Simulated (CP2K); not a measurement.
System: FeAs₂, space group Pnnm (No. 58).

Structure:
```
As Fe
1.0
     5.30120    0.00000    0.00000
     0.00000    5.98580    0.00000
     0.00000    0.00000    2.88220
As Fe
4 2
Direct
  0.32370 0.86240 0.50000
  0.67630 0.13760 0.50000
  0.82370 0.63760 0.00000
  0.17630 0.36240 0.00000
  0.50000 0.50000 0.50000
  0.00000 0.00000 0.00000
```

Method: DFT in Gaussian orbitals with a plane-wave density, collinear spins; energies at scaled volumes of the given cell, shape and fractions fixed, counted from the fit's minimum, third-order Birch-Murnaghan fit (CP2K 2026.2). Level: PBEsol, collinear spin.

k mesh 5×5×9; occupations Fermi–Dirac; smearing width 0.05 eV; potentials GTH PBE with UZH TZVP basis; density cutoff 6803 eV; program settings ngrids 4, basis sets As TZVP-MOLOPT-PBE-GTH-q5, basis sets Fe TZVP-MOLOPT-PBE-GTH-q16, cutoff ry 500 Ry, rel cutoff ry 60 Ry.

What does the calculation give for the energy and pressure against volume? The volume takes the values 14.33, 14.63, 14.94, 15.24, 15.55, 15.85, 16.16 Å³/atom.

A third-order Birch–Murnaghan fit gives V0 = 15.03 Å³/atom, B0 = 156 GPa and B′ = 5.2. The energy is 17.53 meV/atom at volume 14.33 Å³/atom and 35.68 meV/atom at 16.16 Å³/atom; the lowest computed point is at volume 14.94 Å³/atom (0.20 meV/atom). The pressure falls from 8.34 GPa at volume 14.33 Å³/atom to −9.43 GPa at 16.16 Å³/atom, and changes sign near 15.04 Å³/atom.

```
volume (Å³/atom)  energy (meV/atom)  pressure (GPa)
           14.33              17.53            8.34
           14.63               5.40            4.49
           14.94               0.20            1.04
           15.24               1.53           -2.05
           15.55               8.09           -4.79
           15.85              19.84           -7.26
           16.16              35.68           -9.43
```

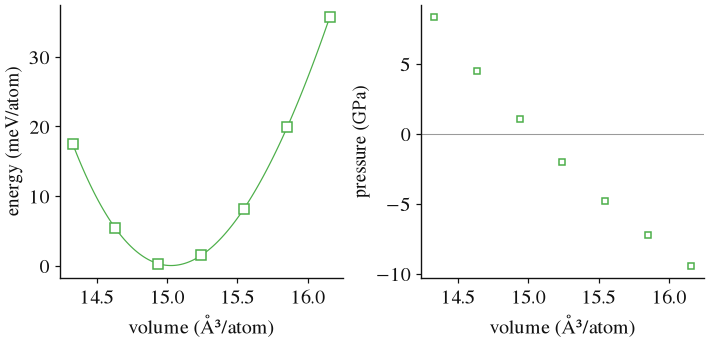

Keep in mind: the atomic fractions, and in a volume scan the shape, are frozen while scaling, which makes layered, chain and framework solids too stiff.

The PBEsol equation of state behind this (6 atoms in its input) needed 11 min of wall time on 4 threads of Intel Xeon Platinum 8259CL (Skylake/Cascade Lake). The host was shared with other jobs.
